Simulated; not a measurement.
Band-structure calculation of HgSe (part 2 of 2)

The same run, continued: HgSe (P3₂21, 6 atoms in the cell); DFT, r2SCANh, plane waves, PAW, no spin polarisation; cutoff 500 eV, 6×6×2 k-mesh, fixed occupations. The structure derives from a Materials Project entry. The geometry comes from this level: r2scan-rvv10.

Geometry of the input (Å; fractional positions):
```
3.7238  -2.1499  0.0013
3.7238  2.1499  0.0013
-0.0036  0.0000  9.8056
Hg 0.3016  0.6984  -0.0000
Hg -0.0002  0.3020  0.6667
Hg 0.6980  1.0002  0.3333
Se 0.4864  0.5136  0.5000
Se 0.9998  0.4868  0.1667
Se 0.5132  0.0002  0.8333
```

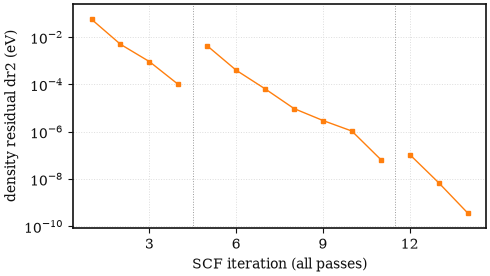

Figure 1. Convergence of the self-consistent field: density residual dr2 against the SCF iteration. The run starts with a semilocal functional; after that each stretch between dotted lines is one SCF of the hybrid functional between two exact rebuilds of the exchange operator by the outer loop. Early passes are stopped at a loose threshold. The passes take 4, 7 and 3 iterations.

```
hybrid outer 2: dexx = +2.126e-8 eV, tail = 5.80e-9 eV, Δε = 1.99e-4 eV (about 1.05e-5 eV left of the loop's levels), ΔF = 7.15e-4 eV/Å (tail 1.51e-4)
NSCF: frozen V_eff on 7 k-points
hybrid SCF converged: 2 outer / 10 inner (+4 warm-up), last move |dexx| = 2.13e-8 eV, tail = 5.80e-9 eV
Stability not checked: this state was not tested for a lower state beside it, because the functional holds exact exchange (a hybrid, or Hartree-Fock), whose exchange loop this test does not read (fock_operator; see scf.lower_state_search)
Free energy (F): -57915.250947 eV
Frozen-core exchange: fock
Harris-Foulkes:  -57915.250947 eV  (|F-HF|=1.68e-9)
Internal energy: -57915.250947 eV  (E = F + TS)
E sigma→0 (E₀):  -57915.250947 eV
Fermi energy:    9.080698 eV
--- Per-component energies (eV) ---
  E_band       = -2731.289781
  E_kinetic    = 2164.739211
  E_local      = -16038.748170  (includes V_loc(G=0)·N_el)
  E_nonlocal   = -1559.785925
  E_hartree    = 7349.681086
  E_xc         = -835.016041
  E_vxc        = -1072.284186  (∫ρ·V_xc dr)
  E_exx        = -193.057183  (= α·E_x^exact, valence–valence)
  E_paw        = -35574.315394  (= ΣΔE_a)
  E_vpaw       = -604.668282  (= ΣTr[D̂ρ^β])
  E_aug_tail   = 0.000525  (compensation charges beyond the density's cutoff)
  E_vtau       = 66.210258  (kinetic-family band-sum trace: ∫τ·v_τ [+ j·A + Jᵃ·Aᵃ] dr)
  E_ewald      = -13220.282095
  E_core_change = -8.466960  (= ΣΔE_core)
  E_smearing   = -0.000000  (= −TS)
  E_closure    = 0.000000  (closes the sum)
  Σ components = -57915.250947   (vs F -57915.250947, Δ=0.00e0)
--- Forces (eV/Å), atoms counted from 1 ---
  atom   1  Hg     0.00000000    -0.00003432    -0.00000000
  atom   2  Hg     0.00002972     0.00001716     0.00000001
  atom   3  Hg    -0.00002972     0.00001716    -0.00000001
  atom   4  Se    -0.00000000    -0.13280353     0.00000000
  atom   5  Se     0.11501123     0.06640177     0.00004147
  atom   6  Se    -0.11501123     0.06640177    -0.00004147
  max |Σ_I F_I| component: 2.78e-17 eV/Å
--- Stress (GPa, compression-positive) ---
        0.793835      -0.000000       0.000068
       -0.000000       0.793835      -0.000000
        0.000068      -0.000000       0.605657
  P = ⅓ Tr σ = 0.7311 GPa (7.311 kbar)
--- Band table (eV; the first three rows and the last of 14) ---
  k-point 0: bands = ["-109.2610", "-109.2610", "-109.2610", "-56.7551", "-56.7551", "-56.7546", "-56.6196", "-56.6195", "-56.6195", "-56.6048", "-56.6048", "-56.6046", "-40.3511", "-40.3511", "-40.3505", "-40.3465", "-40.3464", "-40.3464", "-40.2573", "-40.2573", "-40.2573", "-40.2240", "-40.2239", "-40.2239", "-40.2076", "-40.2075", "-40.2075", "-5.1820", "-4.3228", "-4.3228", "1.2799", "1.2799", "1.6098", "1.6623", "1.6623", "1.8611", "2.0033", "2.0353", "2.0353", "2.1895", "2.1895", "2.2825", "2.2825", "2.3054", "2.3193", "4.5301", "4.5301", "7.4020", "7.5771", "7.7374", "7.7374", "8.7578", "9.0398", "9.0398", "10.6144", "12.8168", "12.8168", "14.4694", "14.4694"]
  k-point 1: bands = ["-109.2610", "-109.2610", "-109.2610", "-56.7553", "-56.7548", "-56.7548", "-56.6195", "-56.6195", "-56.6194", "-56.6048", "-56.6047", "-56.6047", "-40.3513", "-40.3507", "-40.3507", "-40.3465", "-40.3465", "-40.3464", "-40.2573", "-40.2573", "-40.2573", "-40.2240", "-40.2240", "-40.2239", "-40.2075", "-40.2075", "-40.2075", "-4.9305", "-4.9305", "-3.9328", "0.8723", "1.5071", "1.5071", "1.7364", "1.8903", "1.8903", "1.8985", "2.0211", "2.0211", "2.2151", "2.2272", "2.2272", "2.2374", "2.3425", "2.3425", "4.2081", "5.8125", "5.8125", "7.7089", "7.8041", "7.8041", "9.0061", "9.0061", "9.0807", "11.6770", "11.6770", "12.6683", "14.1469", "15.4627"]
  k-point 2: bands = ["-109.2610", "-109.2610", "-109.2610", "-56.7551", "-56.7551", "-56.7546", "-56.6196", "-56.6195", "-56.6195", "-56.6048", "-56.6048", "-56.6046", "-40.3512", "-40.3511", "-40.3505", "-40.3465", "-40.3464", "-40.3464", "-40.2573", "-40.2573", "-40.2572", "-40.2240", "-40.2239", "-40.2239", "-40.2076", "-40.2075", "-40.2074", "-5.0491", "-4.3063", "-4.2722", "1.2462", "1.2673", "1.6388", "1.7228", "1.8094", "1.8888", "2.0167", "2.0534", "2.0580", "2.1731", "2.1953", "2.2477", "2.2992", "2.3340", "2.3622", "4.5583", "4.6985", "6.0509", "7.0038", "7.6265", "7.9254", "8.2201", "8.6691", "8.9648", "11.2983", "12.8437", "13.3334", "13.7974", "14.5351"]
  k-point 13: bands = ["-109.2610", "-109.2610", "-109.2610", "-56.7553", "-56.7547", "-56.7547", "-56.6196", "-56.6196", "-56.6195", "-56.6048", "-56.6048", "-56.6048", "-40.3514", "-40.3507", "-40.3507", "-40.3465", "-40.3465", "-40.3464", "-40.2572", "-40.2572", "-40.2572", "-40.2239", "-40.2239", "-40.2239", "-40.2076", "-40.2076", "-40.2073", "-4.3833", "-4.3833", "-4.1024", "1.0303", "1.7415", "1.7415", "1.8525", "1.9471", "1.9471", "1.9976", "2.0903", "2.0903", "2.3057", "2.3445", "2.3445", "2.3496", "2.4642", "2.4642", "4.3691", "4.6538", "4.6538", "6.3683", "6.3683", "6.8726", "6.8726", "6.9532", "8.4671", "12.1573", "12.8854", "12.8854", "14.8058", "14.8058"]
```

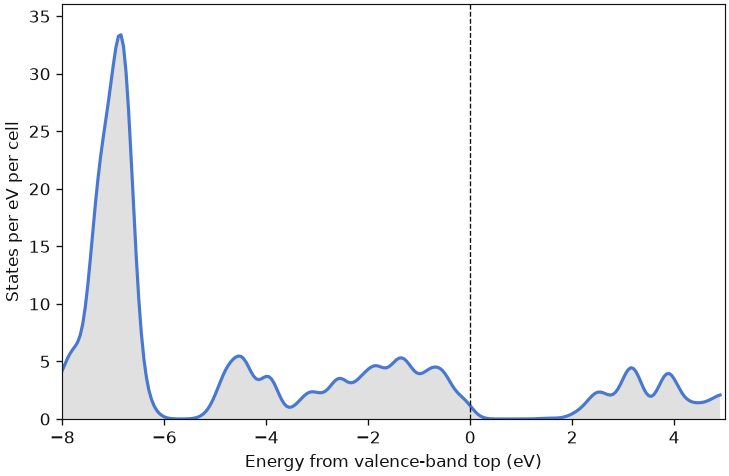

Figure 2. Density of states (the curve is built from the levels of the k mesh with Gaussians 0.4 eV wide, which also blur the band edges), with energies from the valence-band top. There is a gap of 1.53 eV on the k-point mesh. Small ripples come from the finite k-point mesh.

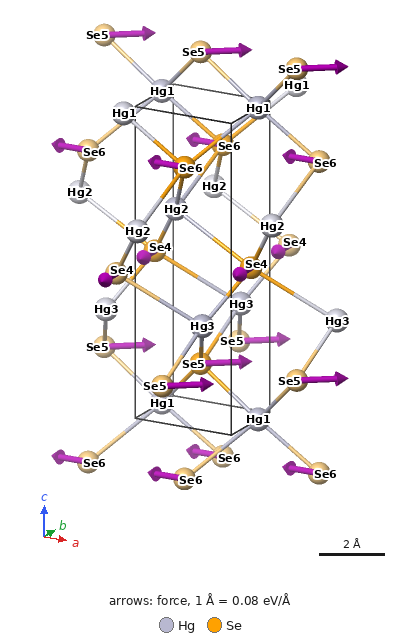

Figure 3. Forces on the atoms as pink arrows (ball-and-stick view of the cell of the calculation, set on other vectors, seen slightly off an axis; neighbours outside the cell are drawn fainter; atoms are numbered from 1 in the order of the input). The largest act on all 3 Se atoms (0.13 eV/Å). The geometry is not a stationary point of this energy.

Key numbers

- outcome: converged
- space group (tolerance 0.01 Å): P3₂21 (154)
- electrons treated: 108
- free energy: −57915.2509 eV
- Fermi energy: 9.081 eV
- gap on the k-point mesh: 1.53 eV
- pressure: 0.73 GPa
- largest force (length of the vector): 0.133 eV/Å
- wall time: 2.2 min (CPU time 8.2 min)
- peak memory: 4.6 GiB

Notes

The program warns: the exchange loop's threshold is looser than advised for the stress; the SCF threshold is looser than advised for the printed stress; the structure was made exactly symmetric. Spin–orbit coupling is left out, which matters for Hg.

Hardware used: 4 threads of Intel Xeon 6975P-C (Granite Rapids). The host was shared with other jobs. The program was a development build.
